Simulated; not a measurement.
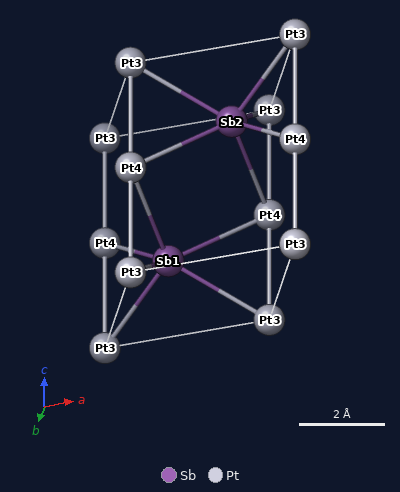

Figure 1. The structure (ball-and-stick view of the cell of the calculation, seen at an oblique angle; atoms are numbered from 1 in the order of the input). An atom can appear more than once, as a periodic image. Near neighbours in the periodic cell (some may lie outside the picture): Sb has 6 Pt at 2.77 Å; Pt has 2 Pt at 2.74 Å and 6 Sb at 2.77 Å.

**Phonon calculation, with input and output: SbPt (part 1 of 2)**

The run: phonon calculation of SbPt (P6₃/mmc, 4 atoms in the cell). Method and program: DFT, PBEsol, plane waves, PAW, no spin polarisation.

The structure derives from an entry of the Crystallography Open Database. It belongs to a series of runs on one base structure; here: displacement of 0.15 Å, PAW files. Figures and captions count atoms from 1; the log counts them from 0 in places.

### Log
```
Engine: dft, x86_64-unknown-linux-gnu
Pseudopotentials: kind: paw
Pseudopotential: Sb, paw, valence charge 15, recommended cutoff 420 eV (normal), Sb.paw
Pseudopotential: Pt, paw, valence charge 18, recommended cutoff 420 eV (normal), Pt.paw
Functional definition: PBEsol
  exchange = pbesol_x
  correlation = pbesol_c
Crystal: 4 atoms, lattice volume = 82.486 Å³
Basis set: ecut = 420 eV, 1585 PW (Γ), exchange–correlation on 60×60×80 points (8 copies of the dense FFT grid, shifted against one another)
Bands: 40, of which v1, the nominal top of the filled ones, is band 33 counted from 1 (32 counted from 0)
Symmetry: 24 space group operations
k-points: 40 of 384
Non-local potential: Sb, projectors of the file, l = 0: 2, l = 1: 2, l = 2: 2, l = 3: 2
Non-local potential: Pt, projectors of the file, l = 0: 3, l = 1: 2, l = 2: 2, l = 3: 1
PAW form: soft (Blöchl's): semilocal exchange-correlation on the pseudo side does not see the compensation charge
PAW frozen core: Sb, regenerated for the run's functional, and the local potential with it (the file was generated under x = pbe(κ = 0.804, μ = 0.2195149727645171), c = pbe(β = 0.06672455060314922))
PAW frozen core: Pt, regenerated for the run's functional, and the local potential with it (the file was generated under x = pbe(κ = 0.804, μ = 0.2195149727645171), c = pbe(β = 0.06672455060314922))
PAW one-centre angular grid: Sb, 590 points (default); XC on 64 Gauss nodes
PAW one-centre angular grid: Pt, 590 points (default); XC on 64 Gauss nodes
Initial density: superposition of atomic densities (neutral atoms: chi_scale 0, normalization atom), corrected by the library's trained network
Initial wavefunctions: pseudopotential atomic-orbital guess
Functional: x = pbesol(κ = 0.804, μ = 0.12345679012345678), c = pbesol(β = 0.046)
SCF iter   1: F=—  HF=-37585.492112 eV  |F-HF|=—  |Δ(HF+E_count)|=         —  Δρ=5.19e-3  dr2=1.64e-2  ethr=1.77e-3  ⟨swp⟩=6.2  Hψ=6239  notcnv=0  defer=1
preconditioner: auto → LDOS  [metal: Δε(μ)=0.113 eV  Ē_g=8.578 eV  σ=0.100 eV  W_gap=0.28  n_scr=22 (ndim 8)  ℏωp=22.4 eV  f_vac=0.016  D(μ)=1.69/eV (n_scr^D=8)  β→1.0]
SCF iter   2: F=—  HF=-37585.491209 eV  |F-HF|=—  |Δ(HF+E_count)|=   9.03e-4  Δρ=2.92e-3  dr2=7.20e-3  ethr=2.48e-5  ⟨swp⟩=2.3  Hψ=3161  notcnv=0  defer=7
SCF iter   3: F=—  HF=-37585.488879 eV  |F-HF|=—  |Δ(HF+E_count)|=   2.33e-3  Δρ=3.63e-4  dr2=6.29e-5  ethr=1.09e-5  ⟨swp⟩=2.2  Hψ=2675  notcnv=0  defer=7
SCF iter   4: F=—  HF=-37585.488858 eV  |F-HF|=—  |Δ(HF+E_count)|=   2.05e-5  Δρ=4.88e-5  dr2=1.28e-6  ethr=9.54e-8  ⟨swp⟩=2.0  Hψ=2903  notcnv=0  defer=7
SCF iter   5: F=—  HF=-37585.488864 eV  |F-HF|=—  |Δ(HF+E_count)|=   5.69e-6  Δρ=9.29e-6  dr2=4.96e-8  ethr=1.94e-9  ⟨swp⟩=2.8  Hψ=2918  notcnv=0  defer=7
SCF iter   6: F=—  HF=-37585.488864 eV  |F-HF|=—  |Δ(HF+E_count)|=   1.88e-8  Δρ=1.84e-6  dr2=1.33e-9  ethr=7.51e-11  ⟨swp⟩=2.0  Hψ=2601  notcnv=0  defer=7
SCF iter   7: F=-37585.488864 eV  HF=-37585.488864 eV  |F-HF|=0.00e0  |Δ(HF+E_count)|=   1.18e-9  Δρ=3.26e-7  dr2=6.17e-11  ethr=1.52e-12  ⟨swp⟩=6.2  Hψ=5903  notcnv=0
SCF 1 converged in 7 iterations: F = -37585.488864 eV  dr2 = 6.17e-11
  greatest PAW one-centre occupation: 1.000 electrons in one spin orbital (limit 2), on the Pt atom at site 3 (counted from 0), in its partial waves of l = 0
Symmetry: 2 space group operations
k-points: 114 of 384 (time reversal used)
Initial density: handed on by an earlier stage of this run
Initial wavefunctions: those handed on with the density
iter 1 solved again at ethr=5.59e-5 eV; its pass at ethr=3.10e-3 eV (dr2=3.69e-2 eV) is discarded
SCF iter   1: F=—  HF=-37585.413211 eV  |F-HF|=—  |Δ(HF+E_count)|=         —  Δρ=1.12e-2  dr2=3.49e-2  ethr=5.59e-5  ⟨swp⟩=1.1  Hψ=25746  notcnv=0  defer=41
preconditioner: auto → LDOS  [metal: Δε(μ)=0.017 eV  Ē_g=8.605 eV  σ=0.100 eV  W_gap=0.04  n_scr=22 (ndim 8)  ℏωp=22.4 eV  f_vac=0.015  D(μ)=1.70/eV (n_scr^D=8)  β→1.0]
SCF iter   2: F=—  HF=-37585.407600 eV  |F-HF|=—  |Δ(HF+E_count)|=   5.61e-3  Δρ=2.68e-3  dr2=7.90e-3  ethr=5.28e-5  ⟨swp⟩=2.0  Hψ=8066  notcnv=0  defer=41
SCF iter   3: F=—  HF=-37585.405232 eV  |F-HF|=—  |Δ(HF+E_count)|=   2.37e-3  Δρ=1.15e-3  dr2=1.61e-3  ethr=1.20e-5  ⟨swp⟩=2.0  Hψ=8050  notcnv=0  defer=41
SCF iter   4: F=—  HF=-37585.404698 eV  |F-HF|=—  |Δ(HF+E_count)|=   5.34e-4  Δρ=2.59e-4  dr2=5.61e-5  ethr=2.44e-6  ⟨swp⟩=2.0  Hψ=7823  notcnv=0  defer=41
SCF iter   5: F=—  HF=-37585.404692 eV  |F-HF|=—  |Δ(HF+E_count)|=   6.01e-6  Δρ=4.89e-5  dr2=2.45e-6  ethr=8.50e-8  ⟨swp⟩=2.0  Hψ=7918  notcnv=0  defer=41
SCF iter   6: F=—  HF=-37585.404693 eV  |F-HF|=—  |Δ(HF+E_count)|=   5.31e-7  Δρ=1.20e-5  dr2=1.13e-7  ethr=3.72e-9  ⟨swp⟩=2.0  Hψ=6422  notcnv=0  defer=42
SCF iter   7: F=—  HF=-37585.404693 eV  |F-HF|=—  |Δ(HF+E_count)|=   4.20e-9  Δρ=3.82e-6  dr2=7.48e-9  ethr=1.71e-10  ⟨swp⟩=2.1  Hψ=8070  notcnv=0  defer=42
SCF iter   8: F=—  HF=-37585.404693 eV  |F-HF|=—  |Δ(HF+E_count)|=   2.56e-9  Δρ=1.07e-6  dr2=5.56e-10  ethr=1.13e-11  ⟨swp⟩=2.0  Hψ=7368  notcnv=0  defer=42
SCF iter   9: F=-37585.404693 eV  HF=-37585.404693 eV  |F-HF|=1.46e-11  |Δ(HF+E_count)|=  1.75e-10  Δρ=2.25e-7  dr2=1.57e-11  ethr=1.00e-12  ⟨swp⟩=4.7  Hψ=15772  notcnv=0
SCF 2 converged in 9 iterations: F = -37585.404693 eV  dr2 = 1.57e-11
  greatest PAW one-centre occupation: 1.000 electrons in one spin orbital (limit 2), on the Pt atom at site 2 (counted from 0), in its partial waves of l = 0
k-points: 136 of 384 (time reversal used)
iter 1 solved again at ethr=2.39e-5 eV; its pass at ethr=3.10e-3 eV (dr2=1.58e-2 eV) is discarded
SCF iter   1: F=—  HF=-37585.413177 eV  |F-HF|=—  |Δ(HF+E_count)|=         —  Δρ=5.69e-3  dr2=1.57e-2  ethr=2.39e-5  ⟨swp⟩=1.4  Hψ=27130  notcnv=0  defer=44
preconditioner: auto → LDOS  [metal: Δε(μ)=0.030 eV  Ē_g=8.612 eV  σ=0.100 eV  W_gap=0.07  n_scr=22 (ndim 8)  ℏωp=22.4 eV  f_vac=0.015  D(μ)=1.68/eV (n_scr^D=8)  β→1.0]
SCF iter   2: F=—  HF=-37585.414330 eV  |F-HF|=—  |Δ(HF+E_count)|=   1.15e-3  Δρ=3.13e-3  dr2=1.35e-2  ethr=2.38e-5  ⟨swp⟩=2.1  Hψ=9764  notcnv=0  defer=44
SCF iter   3: F=—  HF=-37585.409643 eV  |F-HF|=—  |Δ(HF+E_count)|=   4.69e-3  Δρ=6.71e-4  dr2=4.71e-4  ethr=2.04e-5  ⟨swp⟩=2.0  Hψ=8789  notcnv=0  defer=44
SCF iter   4: F=—  HF=-37585.409515 eV  |F-HF|=—  |Δ(HF+E_count)|=   1.28e-4  Δρ=1.13e-4  dr2=1.08e-5  ethr=7.14e-7  ⟨swp⟩=2.0  Hψ=8898  notcnv=0  defer=44
SCF iter   5: F=—  HF=-37585.409513 eV  |F-HF|=—  |Δ(HF+E_count)|=   2.91e-6  Δρ=3.06e-5  dr2=8.33e-7  ethr=1.64e-8  ⟨swp⟩=2.0  Hψ=8975  notcnv=0  defer=44
SCF iter   6: F=—  HF=-37585.409519 eV  |F-HF|=—  |Δ(HF+E_count)|=   6.44e-6  Δρ=8.57e-6  dr2=3.98e-8  ethr=1.26e-9  ⟨swp⟩=2.0  Hψ=7495  notcnv=0  defer=45
SCF iter   7: F=—  HF=-37585.409519 eV  |F-HF|=—  |Δ(HF+E_count)|=   1.57e-8  Δρ=2.25e-6  dr2=4.58e-9  ethr=6.03e-11  ⟨swp⟩=2.0  Hψ=9094  notcnv=0  defer=45
SCF iter   8: F=—  HF=-37585.409519 eV  |F-HF|=—  |Δ(HF+E_count)|=  4.00e-10  Δρ=5.12e-7  dr2=1.20e-10  ethr=6.93e-12  ⟨swp⟩=2.0  Hψ=8482  notcnv=0  defer=45
SCF iter   9: F=-37585.409519 eV  HF=-37585.409519 eV  |F-HF|=1.46e-11  |Δ(HF+E_count)|=  1.16e-10  Δρ=1.43e-7  dr2=1.08e-11  ethr=1.00e-12  ⟨swp⟩=4.0  Hψ=17124  notcnv=0
SCF 3 converged in 9 iterations: F = -37585.409519 eV  dr2 = 1.08e-11
Symmetry: 6 space group operations
k-points: 50 of 384 (time reversal used)
iter 1 solved again at ethr=2.58e-5 eV; its pass at ethr=3.10e-3 eV (dr2=1.70e-2 eV) is discarded
SCF iter   1: F=—  HF=-37585.425892 eV  |F-HF|=—  |Δ(HF+E_count)|=         —  Δρ=5.72e-3  dr2=1.67e-2  ethr=2.58e-5  ⟨swp⟩=1.2  Hψ=9956  notcnv=0  defer=12
preconditioner: auto → LDOS  [metal: Δε(μ)=0.027 eV  Ē_g=8.605 eV  σ=0.100 eV  W_gap=0.07  n_scr=22 (ndim 8)  ℏωp=22.4 eV  f_vac=0.015  D(μ)=1.83/eV (n_scr^D=8)  β→1.0]
SCF iter   2: F=—  HF=-37585.425287 eV  |F-HF|=—  |Δ(HF+E_count)|=   6.05e-4  Δρ=3.14e-3  dr2=8.63e-3  ethr=2.54e-5  ⟨swp⟩=2.0  Hψ=3327  notcnv=0  defer=12
SCF iter   3: F=—  HF=-37585.422188 eV  |F-HF|=—  |Δ(HF+E_count)|=   3.10e-3  Δρ=6.51e-4  dr2=3.74e-4  ethr=1.31e-5  ⟨swp⟩=2.0  Hψ=3224  notcnv=0  defer=12
SCF iter   4: F=—  HF=-37585.422075 eV  |F-HF|=—  |Δ(HF+E_count)|=   1.13e-4  Δρ=1.06e-4  dr2=8.23e-6  ethr=5.67e-7  ⟨swp⟩=2.0  Hψ=3222  notcnv=0  defer=12
SCF iter   5: F=—  HF=-37585.422090 eV  |F-HF|=—  |Δ(HF+E_count)|=   1.52e-5  Δρ=3.40e-5  dr2=8.60e-7  ethr=1.25e-8  ⟨swp⟩=2.0  Hψ=3261  notcnv=0  defer=12
SCF iter   6: F=—  HF=-37585.422086 eV  |F-HF|=—  |Δ(HF+E_count)|=   4.26e-6  Δρ=8.24e-6  dr2=4.65e-8  ethr=1.30e-9  ⟨swp⟩=2.0  Hψ=3224  notcnv=0  defer=13
SCF iter   7: F=—  HF=-37585.422086 eV  |F-HF|=—  |Δ(HF+E_count)|=   2.56e-8  Δρ=2.22e-6  dr2=5.03e-9  ethr=7.05e-11  ⟨swp⟩=2.0  Hψ=2752  notcnv=0  defer=13
SCF iter   8: F=—  HF=-37585.422086 eV  |F-HF|=—  |Δ(HF+E_count)|=  5.24e-10  Δρ=6.49e-7  dr2=3.21e-10  ethr=7.62e-12  ⟨swp⟩=2.0  Hψ=3205  notcnv=0  defer=13
SCF iter   9: F=-37585.422086 eV  HF=-37585.422086 eV  |F-HF|=7.28e-12  |Δ(HF+E_count)|=  1.16e-10  Δρ=1.66e-7  dr2=1.44e-11  ethr=1.00e-12  ⟨swp⟩=4.1  Hψ=6294  notcnv=0
SCF 4 converged in 9 iterations: F = -37585.422086 eV  dr2 = 1.44e-11
the harmonic batch is solved at displacements of 0.01875 Å and a dr2 threshold of 1.0e-9 eV too, to whose constants those of the typed 0.15 Å and 1.0e-9 eV are held (scf.occupations.method, Limitations)
SCF iter   1: F=—  HF=-37585.492112 eV  |F-HF|=—  |Δ(HF+E_count)|=         —  Δρ=5.19e-3  dr2=1.64e-2  ethr=1.77e-3  ⟨swp⟩=6.2  Hψ=6239  notcnv=0  defer=1
SCF iter   2: F=—  HF=-37585.491209 eV  |F-HF|=—  |Δ(HF+E_count)|=   9.03e-4  Δρ=2.92e-3  dr2=7.20e-3  ethr=2.48e-5  ⟨swp⟩=2.3  Hψ=3161  notcnv=0  defer=7
SCF iter   3: F=—  HF=-37585.488879 eV  |F-HF|=—  |Δ(HF+E_count)|=   2.33e-3  Δρ=3.63e-4  dr2=6.29e-5  ethr=1.09e-5  ⟨swp⟩=2.2  Hψ=2675  notcnv=0  defer=7
SCF iter   4: F=—  HF=-37585.488858 eV  |F-HF|=—  |Δ(HF+E_count)|=   2.05e-5  Δρ=4.88e-5  dr2=1.28e-6  ethr=9.54e-8  ⟨swp⟩=2.0  Hψ=2903  notcnv=0  defer=7
SCF iter   5: F=—  HF=-37585.488864 eV  |F-HF|=—  |Δ(HF+E_count)|=   5.69e-6  Δρ=9.29e-6  dr2=4.96e-8  ethr=1.94e-9  ⟨swp⟩=2.8  Hψ=2918  notcnv=0  defer=7
SCF iter   6: F=—  HF=-37585.488864 eV  |F-HF|=—  |Δ(HF+E_count)|=   1.88e-8  Δρ=1.84e-6  dr2=1.33e-9  ethr=7.51e-11  ⟨swp⟩=2.0  Hψ=2601  notcnv=0  defer=7
SCF iter   7: F=-37585.488864 eV  HF=-37585.488864 eV  |F-HF|=0.00e0  |Δ(HF+E_count)|=   1.18e-9  Δρ=3.26e-7  dr2=6.17e-11  ethr=1.52e-12  ⟨swp⟩=6.2  Hψ=5903  notcnv=0
SCF 5 converged in 7 iterations: F = -37585.488864 eV  dr2 = 6.17e-11
Initial wavefunctions: pseudopotential atomic-orbital guess (no wavefunctions were taken with the density)
iter 1 solved again at ethr=8.58e-7 eV; its pass at ethr=3.10e-3 eV (dr2=5.67e-4 eV) is discarded
SCF iter   1: F=—  HF=-37585.487720 eV  |F-HF|=—  |Δ(HF+E_count)|=         —  Δρ=1.43e-3  dr2=5.28e-4  ethr=8.58e-7  ⟨swp⟩=3.0  Hψ=27915  notcnv=0
preconditioner: auto → LDOS  [metal: Δε(μ)=0.094 eV  Ē_g=8.594 eV  σ=0.100 eV  W_gap=0.23  n_scr=22 (ndim 8)  ℏωp=22.4 eV  f_vac=0.015  D(μ)=1.68/eV (n_scr^D=8)  β→1.0]
SCF iter   2: F=—  HF=-37585.487632 eV  |F-HF|=—  |Δ(HF+E_count)|=   8.78e-5  Δρ=3.26e-4  dr2=1.25e-4  ethr=8.00e-7  ⟨swp⟩=2.0  Hψ=8101  notcnv=0
SCF iter   3: F=—  HF=-37585.487594 eV  |F-HF|=—  |Δ(HF+E_count)|=   3.79e-5  Δρ=1.49e-4  dr2=2.87e-5  ethr=1.89e-7  ⟨swp⟩=2.0  Hψ=8107  notcnv=0
SCF iter   4: F=—  HF=-37585.487590 eV  |F-HF|=—  |Δ(HF+E_count)|=   4.04e-6  Δρ=3.56e-5  dr2=1.19e-6  ethr=4.35e-8  ⟨swp⟩=2.0  Hψ=6081  notcnv=0
SCF iter   5: F=—  HF=-37585.487596 eV  |F-HF|=—  |Δ(HF+E_count)|=   5.50e-6  Δρ=6.49e-6  dr2=4.54e-8  ethr=1.80e-9  ⟨swp⟩=2.3  Hψ=7127  notcnv=0
SCF iter   6: F=—  HF=-37585.487596 eV  |F-HF|=—  |Δ(HF+E_count)|=   9.09e-9  Δρ=1.46e-6  dr2=1.70e-9  ethr=6.88e-11  ⟨swp⟩=2.0  Hψ=6128  notcnv=0
SCF iter   7: F=—  HF=-37585.487596 eV  |F-HF|=—  |Δ(HF+E_count)|=  1.24e-10  Δρ=4.70e-7  dr2=1.06e-10  ethr=2.58e-12  ⟨swp⟩=2.3  Hψ=8314  notcnv=0
SCF iter   8: F=-37585.487596 eV  HF=-37585.487596 eV  |F-HF|=2.91e-11  |Δ(HF+E_count)|=  2.18e-11  Δρ=1.25e-7  dr2=8.18e-12  ethr=1.00e-12  ⟨swp⟩=4.0  Hψ=14309  notcnv=0
SCF 6 converged in 8 iterations: F = -37585.487596 eV  dr2 = 8.18e-12
iter 1 solved again at ethr=4.21e-7 eV; its pass at ethr=3.10e-3 eV (dr2=2.78e-4 eV) is discarded
SCF iter   1: F=—  HF=-37585.487692 eV  |F-HF|=—  |Δ(HF+E_count)|=         —  Δρ=7.18e-4  dr2=2.46e-4  ethr=4.21e-7  ⟨swp⟩=3.0  Hψ=33439  notcnv=0
preconditioner: auto → LDOS  [metal: Δε(μ)=0.093 eV  Ē_g=8.594 eV  σ=0.100 eV  W_gap=0.23  n_scr=22 (ndim 8)  ℏωp=22.4 eV  f_vac=0.015  D(μ)=1.68/eV (n_scr^D=8)  β→1.0]
SCF iter   2: F=—  HF=-37585.487709 eV  |F-HF|=—  |Δ(HF+E_count)|=   1.67e-5  Δρ=3.93e-4  dr2=2.07e-4  ethr=3.72e-7  ⟨swp⟩=2.0  Hψ=9465  notcnv=0
SCF iter   3: F=—  HF=-37585.487645 eV  |F-HF|=—  |Δ(HF+E_count)|=   6.38e-5  Δρ=8.24e-5  dr2=6.81e-6  ethr=3.14e-7  ⟨swp⟩=2.0  Hψ=8861  notcnv=0
SCF iter   4: F=—  HF=-37585.487637 eV  |F-HF|=—  |Δ(HF+E_count)|=   8.48e-6  Δρ=1.23e-5  dr2=1.03e-7  ethr=1.03e-8  ⟨swp⟩=2.0  Hψ=8822  notcnv=0
SCF iter   5: F=—  HF=-37585.487641 eV  |F-HF|=—  |Δ(HF+E_count)|=   4.13e-6  Δρ=3.54e-6  dr2=9.54e-9  ethr=1.55e-10  ⟨swp⟩=2.0  Hψ=8947  notcnv=0
SCF iter   6: F=—  HF=-37585.487641 eV  |F-HF|=—  |Δ(HF+E_count)|=  3.93e-10  Δρ=7.27e-7  dr2=1.90e-10  ethr=1.44e-11  ⟨swp⟩=2.0  Hψ=8860  notcnv=0
SCF iter   7: F=-37585.487641 eV  HF=-37585.487641 eV  |F-HF|=1.46e-11  |Δ(HF+E_count)|=  2.55e-10  Δρ=1.42e-7  dr2=2.03e-11  ethr=1.00e-12  ⟨swp⟩=4.2  Hψ=17164  notcnv=0
SCF 7 converged in 7 iterations: F = -37585.487641 eV  dr2 = 2.03e-11
iter 1 solved again at ethr=4.54e-7 eV; its pass at ethr=3.10e-3 eV (dr2=3.00e-4 eV) is discarded
```

The PBEsol phonon run behind this took 73 s (wall time) on one thread of AMD EPYC 9R45 (Zen 5), with a peak memory of 0.64 GiB. Command: `dft run input.yaml --threads 1 --pin off --max-ram 3072MiB --backend cpu --events-out ev --progress --plain --runs-dir out`. The host was shared with other jobs. The program was a development build.
